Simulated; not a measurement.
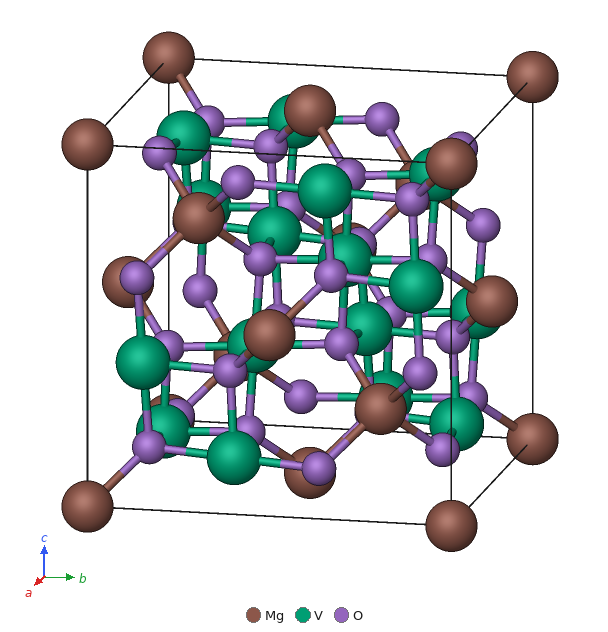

A ball-and-stick picture of a crystal structure, seen slightly off an axis. The conventional unit cell is drawn as a box.

The box has a = 8.39 Å, b = 8.39 Å, c = 8.39 Å, α = 90.00°, β = 90.00°, γ = 90.00°.

Bond cut-offs: Mg–O up to 2.54 Å, O–V up to 2.50 Å (cut-off distances).

The composition is MgV2O4.

### Which of the Bravais lattices applies?

Face-centred cubic.

### Give the coordination environment of O.

Each O has three V and one Mg in a distorted tetrahedral arrangement (about 2.0 Å to V, 2.0 Å to Mg).

### What surrounds each V atom?

Six O in a distorted octahedral arrangement at about 2.0 Å. Some metal-metal contacts may not be counted.

Note that this is a structure as deposited in the Crystallography Open Database, scaled to 99.7 % of the listed volume, and that it hasn't been relaxed. The program was used for an electronic-structure calculation on it.

At this level of theory the cell isn't at rest (force components up to 1.1 eV/Å), so its distances can differ from those at equilibrium, the more so the softer the solid.

Run time: the run behind this (14 atoms in its input) took 3.2 min on one thread (processor not recorded). The program was a development build.
